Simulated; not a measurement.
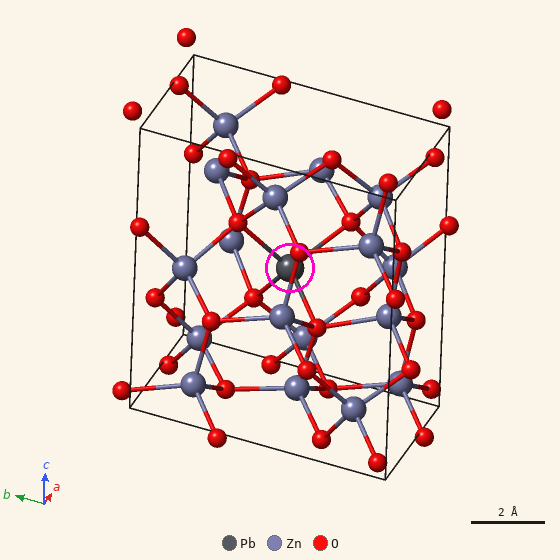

Shown here is a ball-and-stick view of the crystal, taken from a general direction. The supercell is outlined; an atom on or near a face, edge or corner is repeated at each equivalent position. The host is ZnO, in a cell of 36 sites, and the cell carries a charge of +1. A ring marks the defect's site.

**Where does the cell differ from the host, and how?**

Lead on a zinc site (a substitutional impurity). It is bonded to four O in a tetrahedral arrangement at about 2.2 Å.

The calculation used DFT PBE, scalar-relativistic, plane waves, PAW, with plane waves to 420 eV, Brillouin-zone sampling on a 2×2×2 mesh, Gaussian smearing of 0.01 eV, collinear spins.

**Does the cell have a net magnetic moment?**

Yes, a net moment of 1.0 μB per cell in this solution.

The atoms were relaxed in the host's cell with DFT PBE, scalar-relativistic, plane waves, PAW.

Time and hardware: the PBE relaxation behind this (36 atoms in its input) took 3.3 min on 4 threads of Arm Neoverse V2, with a peak memory of 2.1 GiB. The machine was shared, so the time is rough. The program was a development build.
